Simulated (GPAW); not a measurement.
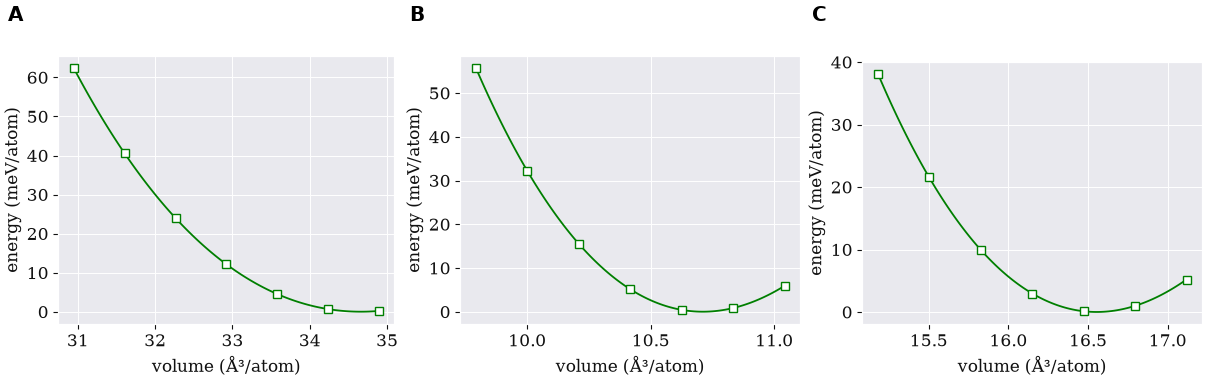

Each panel shows the energy against volume for one of these solids: AlN, F-43m (No. 216); CdTe, F-43m (No. 216); ScF₃, Pm-3m (No. 221).

Computed with GPAW 26.7.0: PAW DFT in plane waves, on a grid or in atomic orbitals, no spin polarisation; energies at scaled volumes of the given cell, shape and fractions fixed, counted from the fit's minimum, third-order Birch-Murnaghan fit. Level: vdW-DF-cx.

Match the panels to the solids.

A is CdTe (energy from 0.19 meV/atom to 62.42 meV/atom, V0 34.66 Å³/atom, B0 40.3 GPa); B is AlN (energy from 0.43 meV/atom to 55.73 meV/atom, V0 10.71 Å³/atom, B0 195 GPa); C is ScF₃ (energy from 0.19 meV/atom to 38.14 meV/atom, V0 16.55 Å³/atom, B0 92 GPa).

Run times: 3 timed runs behind this (vdW-DF-cx equation of state; inputs of 2 to 4 atoms) needed 65 s to 2.1 min of wall time each, on one thread of various AMD EPYC and Intel Xeon processors. The hosts were shared with other jobs.
